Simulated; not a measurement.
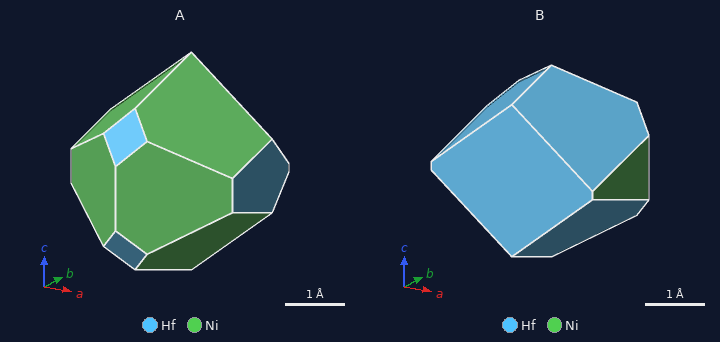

Computed Voronoi cells of the 2 sites of this structure, drawn to one scale and in one orientation; each face has the colour of the neighbour behind it.

HfNi, space group Cmcm (No. 63), a = 3.213 Å, b = 9.728 Å, c = 4.023 Å, α = 90.00°, β = 90.00°, γ = 90.00°

```json
{"site": "Hf", "Wyckoff": "4c", "x": "0.5000", "y": "0.6398", "z": "0.7500"}
{"site": "Ni", "Wyckoff": "4c", "x": "0.5000", "y": "0.9163", "z": "0.7500"}
```

Source: the end point of a relaxation with DFT PBEsol, scalar-relativistic, plane waves, PAW.

Q: Which cell belongs to which site?

A: A is Hf (15 faces above 1 % of the solid angle, 16.7 Å³, mostly facing Ni); B is Ni (11 faces above 1 % of the solid angle, 14.7 Å³, mostly facing Hf).

The PBEsol cell relaxation behind this (4 atoms in its input) took 3.7 min (wall time) on 2 threads of Arm Neoverse V1, with a peak memory of 1 GiB. The host was shared, and the program was a development build.
